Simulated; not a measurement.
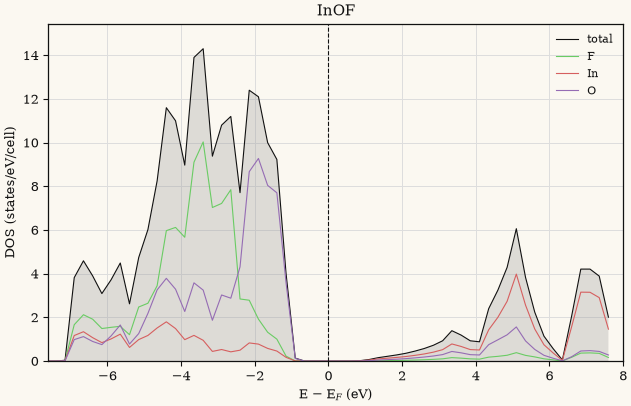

Density of states of InOF, space group Fddd (No. 70), 12 atoms in the cell, a database entry, rescaled. DFT with PBE, PAW plane waves, no spin polarisation, 6×6×5 k mesh, 420 eV cutoff, Fermi-Dirac smearing of 0.1 eV. Energies are counted from the Fermi level. The partial curves are projected on Löwdin-orthogonalised atomic shells.

There is a gap; over the k points computed it is 1.53 eV. By projected weight, the top eV of the valence band is O (85 %). The upper group of valence states starts about 6.0 eV under the valence-band top (which lies at −0.9 eV on this axis), with a gap beneath it; it holds about 48 electrons a cell.

The cell is at 5 GPa in this functional.

Run time: the run behind this (12 atoms in its input) needed 3.4 min of wall time on one thread (processor not recorded). The program was a development build.
